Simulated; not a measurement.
Consider MgO.

```
Mg O
1.0
     4.11388    0.00000    0.00000
     0.00000    4.11388    0.00000
     0.00000    0.00000    4.11388
Mg O
4 4
Cartesian
  0.0000 0.0000 0.0000
  2.0569 2.0569 0.0000
  2.0569 0.0000 2.0569
  0.0000 2.0569 2.0569
  2.0569 0.0000 0.0000
  0.0000 2.0569 0.0000
  0.0000 0.0000 2.0569
  2.0569 2.0569 2.0569
```

Space group Fm-3m; changed on purpose from its base cell (strained, and its atoms moved where the space group lets them); computed pressure about 13 GPa in this cell.

These are results of an electronic-structure code, DFT PBEsol, scalar-relativistic, plane waves, PAW, not measurements.

> What will maps of the valence pseudo-density and electron localisation function show?

Mg–O (2.06 Å): the density is about 0.37 e/Å³ at the midpoint; the ELF peaks at about 0.85 in the valence shell of O, 0.6 Å from its nucleus, and is about 0.30 at the midpoint (a largely ionic contact).

> Does the calculation make it a metal, or give it a gap?

It is gapped, with a Kohn–Sham gap of 5.3 eV on the k-point mesh, an upper bound to the gap of this method.

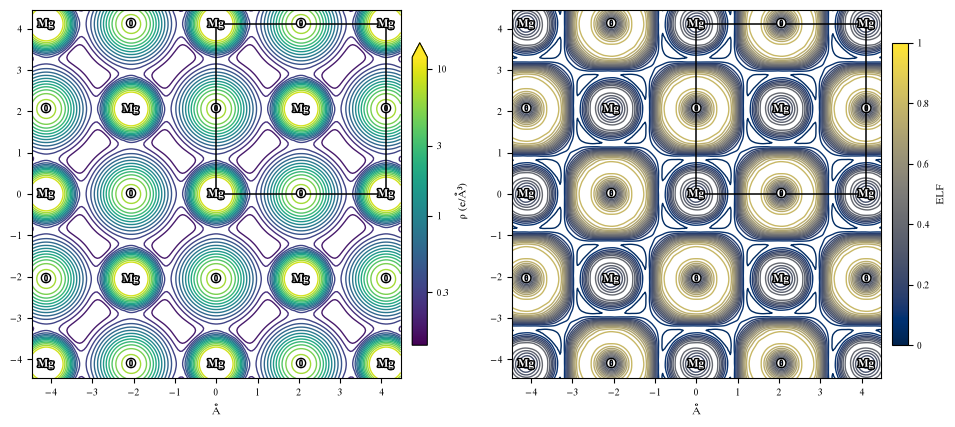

Computed valence pseudo-density and electron localisation function on the (001) plane of the conventional cell, in this order. 

Core electrons are frozen (PAW), and the valence fields are smoothed inside the atomic spheres.

Timing: the PBEsol single point behind this (2 atoms in its input) took 2.6 s of wall time on one thread (processor not recorded). Launch command: `dft run input.yaml --threads 1 --pin off --max-ram 1331MiB --backend cpu --events-out ev --progress --plain --runs-dir out`. The program was a development build.
